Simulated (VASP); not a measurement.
# Zn₃CdSe₄: what the fields show

```
Zn Cd Se
1.0
     5.84873   -5.84873    0.00000
     0.00000    5.84873   -5.84873
     5.84873    5.84873    5.84873
Zn Cd Se
9 3 12
Direct
  0.66124 0.83062 0.32958
  0.32790 0.16395 0.66291
  0.99457 0.49729 0.99625
  0.16938 0.33876 0.32958
  0.83605 0.67210 0.66291
  0.50271 0.00543 0.99625
  0.16938 0.83062 0.32958
  0.83605 0.16395 0.66291
  0.50271 0.49729 0.99625
  0.00000 0.00000 0.00888
  0.66667 0.33333 0.34222
  0.33333 0.66667 0.67555
  0.49475 0.98950 0.24329
  0.16142 0.32283 0.57663
  0.82808 0.65617 0.90996
  0.49475 0.50525 0.24329
  0.16142 0.83858 0.57663
  0.82808 0.17192 0.90996
  0.01050 0.50525 0.24329
  0.67717 0.83858 0.57663
  0.34383 0.17192 0.90996
  0.00000 0.00000 0.26680
  0.66667 0.33333 0.60013
  0.33333 0.66667 0.93346
```

Space group R3m; a cell that goes back to a database of computed crystals (as listed there, or changed since), not necessarily the ambient phase.

Theory: Kohn-Sham DFT of a periodic cell, PBE, VASP PAW PBE potentials, recommended (VASP).

The density is the valence pseudo-density of a PAW calculation; it isn't the true density close to the nuclei.

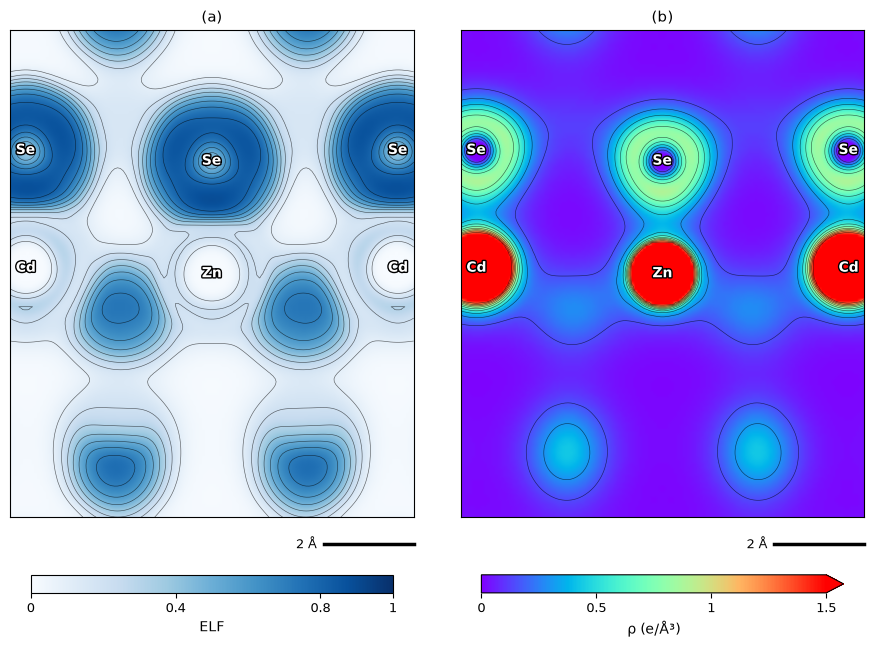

Figure 1. (a) electron localisation function; (b) valence charge density (pseudo) on the (010) plane of the conventional cell.

Q: Interpret the plot.

A:
- The section cuts through Zn, Cd and Se sites.
- Zn–Se (2.51 Å): the density is about 0.42 e/Å³ at the midpoint; the ELF is about 0.60 at the midpoint.
- Cd–Se (2.61 Å): ρ is about 0.4 e/Å³ halfway; the ELF is about 0.45 at the midpoint.
- Between the atoms the lowest density in this plane is 0.01 e/Å³.

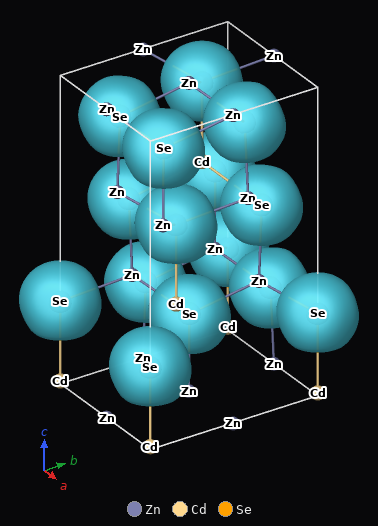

Figure 2. Isosurface of the ELF at 0.65 (cyan), seen slightly off an axis. Only the valence region is drawn (cores and ρ < 0.01 e/Å³ removed). Sticks mark near contacts.

Q: What do the ELF domains correspond to?

A: The ELF exceeds this value in twelve regions wrapped around Se (the valence shell of each), counted in one cell of 24 atoms. Regions shared between cells count once. Profiles from the grid: Zn–Se (2.49 Å): the ELF is about 0.60 at the midpoint.

Q: Does the calculation make it a metal, or give it a gap?

A: It is gapped, with a Kohn–Sham gap of 0.92 eV at the computed k-points (the band edges may lie off the mesh, which would make the gap smaller).

Cost: the PBE single point behind this (8 atoms in its input) took 10 min (wall time) on one MPI rank of Intel Xeon Platinum 8175M (Skylake/Cascade Lake). Command: `mpirun -np 1 vasp_std > vasp.out`. The host was shared with other jobs, which can slow a run.
